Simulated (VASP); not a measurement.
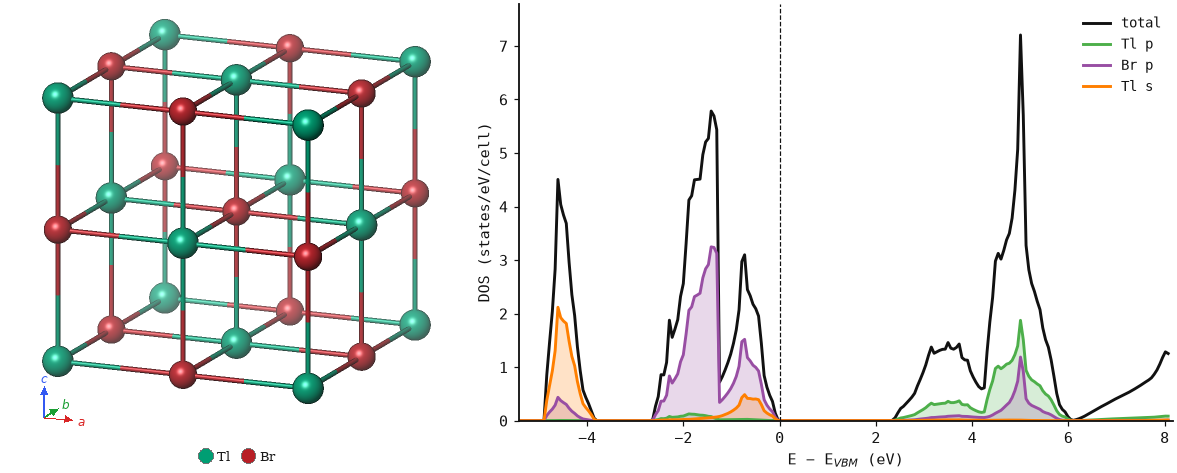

Density of states, beside the structure. Energies are counted from the top of the valence band. The partial curves are projected inside the PAW spheres; the rest of the total lies in parts that aren't drawn and between the spheres.

This input was run:

POSCAR:
```
TlBr
1.0
    0.0000000000      3.3887568428      3.3887568428
    3.3887568428      0.0000000000      3.3887568428
    3.3887568428      3.3887568428      0.0000000000
Tl Br
1 1
Direct
    0.0000000000      0.0000000000      0.0000000000
    0.5000000000      0.5000000000      0.5000000000
```

INCAR.step1:
```
  PREC = Accurate
  ENCUT = 520
  EDIFF = 1E-6
  ISMEAR = 0
  SIGMA = 0.02
  LREAL = False
  LASPH = True
  NELM = 100
  ALGO = Normal
  ISIF = 2
  LWAVE = False
  LCHARG = True
  GGA = PE
  IVDW = 12
  NBANDS = 17
```

KPOINTS.step1:
```
regular mesh
0
Gamma
  8 8 8
```

INCAR.step2:
```
  PREC = Accurate
  ENCUT = 520
  EDIFF = 1E-6
  ISMEAR = -5
  SIGMA = 0.02
  LREAL = False
  LASPH = True
  NELM = 100
  ALGO = Normal
  ISIF = 2
  LWAVE = False
  LCHARG = False
  GGA = PE
  IVDW = 12
  LORBIT = 11
  NBANDS = 17
  NEDOS = 1001
  ICHARG = 11
```

KPOINTS.step2:
```
regular mesh
0
Gamma
  12 12 12
```

System: rocksalt TlBr, space group Fm-3m (No. 225), 2 atoms in the primitive cell.

VASP; PBE with D3(BJ) dispersion, VASP PAW PBE potentials, release 64 (Tl_d, Br), no spin polarisation, no spin-orbit coupling, 8×8×8 k mesh in the self-consistent step, 520 eV cutoff, Gaussian smearing of 0.02 eV.

### Is there a gap at the Fermi level, and how wide?

There is a gap; over the k points computed it is 2.31 eV.

### Which states form the top of the valence band?

By projected weight, the top eV of the valence band is Br p (72 %) and Tl s (26 %).

The density of states was taken on a 12×12×12 mesh with the tetrahedron method. Spin-orbit coupling is left out, which matters for Tl and Br. The usual form of TlBr is CsCl-type. The cell was derived from a database entry in an earlier step, so it needn't be the measured one.

Run time: the VASP run behind this (2 atoms in its input) needed 41 s on one MPI rank of Intel Xeon Platinum 8488C (Sapphire Rapids). The command was `mpirun -np 1 vasp_std > vasp.out`. The host was shared, so the time is rough.
